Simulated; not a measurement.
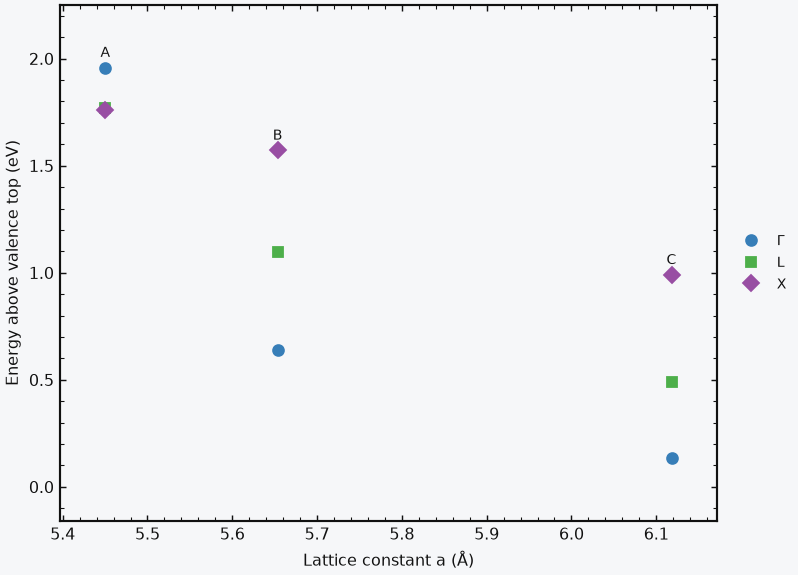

Lowest conduction level at each named k point, counted from the valence-band top at Γ, for three zincblende crystals against the lattice constant, each in its database cell. All by the program with RPBE, without spin-orbit coupling, no moments; potentials: built-in PAW.

Question: Which letter is which compound? They are GaAs, GaP and GaSb.

Answer: A is GaP; B is GaAs; C is GaSb.

Question: How does the value at Γ change from P to Sb?

Answer: GaP 1.96, GaAs 0.64 and GaSb 0.13 eV: it falls at each step to the heavier element.

Question: With the valence top at Γ, which of these have their lowest conduction level there too?

Answer: GaAs and GaSb (direct among these points); GaP has it at L or X.

| compound | a (Å) | k mesh | Γ (eV) | L (eV) | X (eV) | smallest gap found (eV) |
| --- | --- | --- | --- | --- | --- | --- |
| GaP | 5.451 | 8×8×8 | 1.96 | 1.77 | 1.76 | 1.69 |
| GaAs | 5.654 | 8×8×8 | 0.64 | 1.10 | 1.57 | 0.64 |
| GaSb | 6.118 | 8×8×8 | 0.13 | 0.49 | 0.99 | 0.13 |

The PAW data sets were made with another functional. LDA, GGA and most meta-GGA functionals understate gaps. Spin-orbit coupling is left out, which matters for Sb and As. GaP: measured GaP has its conduction bottom near X; the order of its valleys hangs on the functional and the volume. The cells aren't all at rest for this functional, so they lie at different pressures. In GaP the smallest gap lies off the points plotted.

Cost: 3 timed runs behind this (RPBE band structure; inputs of 2 atoms) took 5.4 to 8.7 s of wall time each, on 2 threads of Intel Xeon at 2.5 GHz (Skylake/Cascade Lake) or Intel Xeon at 2.7 GHz. Launch command: `dft run input.yaml --threads 2 --pin off --max-ram 5632MiB --backend cpu --events-out ev --progress --plain --runs-dir out`. The hosts were shared, and the program was a development build.
